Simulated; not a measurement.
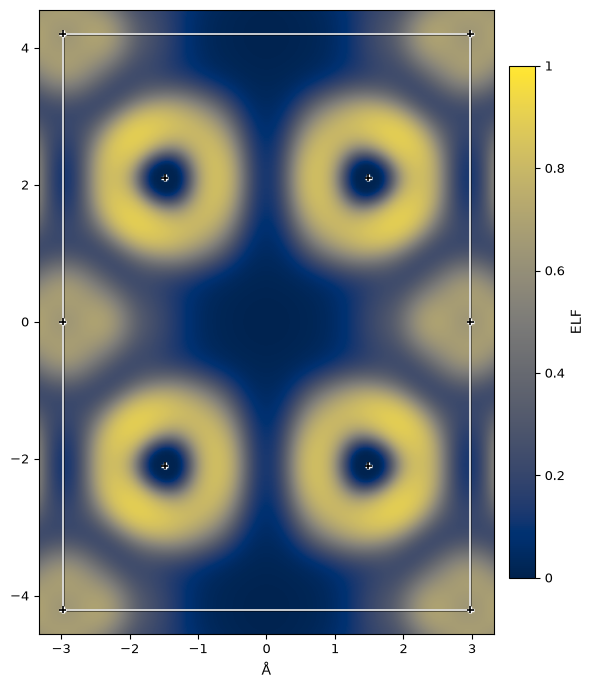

The electron localisation function on a plane through atoms (crosses mark nuclei in the plane).

These are results of an electronic-structure code, DFT, HSE06, plane waves, PAW, not measurements.

Candidates:
A. ZnH₂O₂, a = 3.23 Å, b = 3.23 Å, c = 4.61 Å, α = 90.00°, β = 90.00°, γ = 120.00°. Space group P-3m1; a cell that goes back to a database of computed crystals (as listed there, or changed since), not necessarily the ambient phase; started from the database structure prototype, which need not be the ambient phase; changed on purpose from its base cell (hydrostatic strain +1.8%).
B. PtS₂, a = 5.95 Å, b = 5.95 Å, c = 5.95 Å, α = 90.00°, β = 90.00°, γ = 90.00°. Space group Fm-3m; started from the fluorite prototype, which need not be the ambient phase; computed pressure about −3 GPa in this cell.

**Which system is this?**

Candidate B: PtS₂ on the (110) plane of the conventional cell, which holds Pt and S. Pt–S (2.58 Å): the ELF peaks at about 0.90 in the valence shell of S, 0.8 Å from its nucleus, and drops to about 0.25 between the two atoms.

Of two timed runs behind this (HSE06 single point; inputs of 3 to 5 atoms), the shorter took 10 s of wall time and the longer 46 s, on 4 threads of Arm Neoverse N1. The hosts were shared, so the times are rough. The program was a development build.
